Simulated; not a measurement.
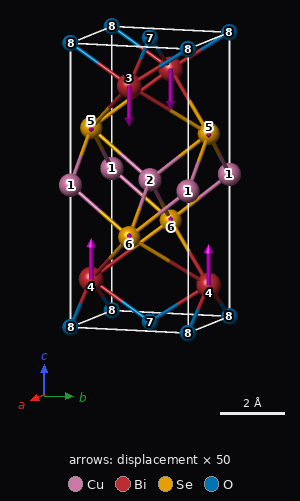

A relaxation of a crystal of CuBiSeO (set up in P4/nmm). The starting structure is drawn; purple arrows show the displacements (the part carried along by the change of the cell is left out), magnified 50 times.

The picture is a ball-and-stick view of the cell of the calculation, seen slightly off an axis.

Case: relaxed again under DFT LDA, scalar-relativistic, plane waves, PAW.

Level of theory: DFT LDA, scalar-relativistic, plane waves, PAW. Settings: plane-wave cutoff 420 eV; k-point mesh 10 × 10 × 4; occupations gaussian; smearing width 0.01 eV; no spin polarisation; cell and atoms relaxed; force threshold 0.005 eV/Å; at most 50 steps.

### Atoms of which element are displaced furthest, and by how much?

Bismuth: up to 0.026 Å, against 0.003 Å for selenium.

### Describe the change and its energy.

The largest moves relative to the cell, 0.026 Å, are those of Bi3 and Bi4. Bi4 goes along +c. By element the largest moves are Bi 0.026 Å, Se 0.003 Å. O and Cu stay in place. The volume changes by −7.8 %, with a = b 3.954 → 3.858 Å (−2.4 %), c 9.105 → 8.816 Å (−3.2 %). Some distances before and after: Bi3–Se5 3.279 → 3.180 Å, Cu1–Se5 2.525 → 2.455 Å, Bi3–O7 2.349 → 2.302 Å. The space group stays P4/nmm (No. 129). After 6 accepted moves (8 points after the start) the energy has fallen by 0.270 eV per cell of the calculation. The largest force component goes from 0.47 to 0.00066 eV/Å. Pressure: −7.58 GPa at the start and 0.00 GPa at the end. At 2 points the geometry stayed and the basis and grid were re-selected for the new cell (energy shift of 14.6 meV per cell of the calculation at most each time).

Cost: the LDA cell relaxation behind this (8 atoms in its input) needed 52 s on 2 threads of AMD EPYC 9B45 (Zen 5), with a peak memory of 0.83 GiB. The command was `dft run input.yaml --threads 2 --pin off --max-ram 5120MiB --backend cpu --events-out ev --progress --plain --runs-dir out`. The host was shared, and the program was a development build.
